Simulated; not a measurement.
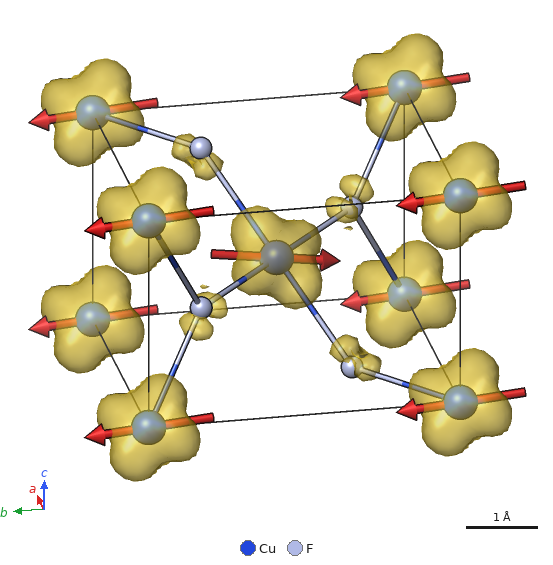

The picture shows: CuF$_{2}$. Isosurface of the size of the magnetisation density at 0.1 e/Å³ (yellow), with the spin moments of the magnetic sites as arrows; seen at an oblique angle.

Space group P2₁/c; computed pressure about −4 GPa in this cell; the program warned that a starting moment wasn't kept.

These are results of DFT, PAW plane waves, LDA, spin-orbit, not measurements.

In a PAW calculation such maps are meaningful between the atoms, not at the nuclei.

Describe the magnetic structure.

Spin moments: Cu 0.5 μB. They are not collinear: the angles between them are about 165°, and a net moment remains.

Time and hardware: the run behind this (6 atoms in its input) took 8.7 min of wall time on 2 threads of Arm Neoverse V2, with a peak memory of 0.86 GiB. The host was shared with other jobs. The program was a development build.
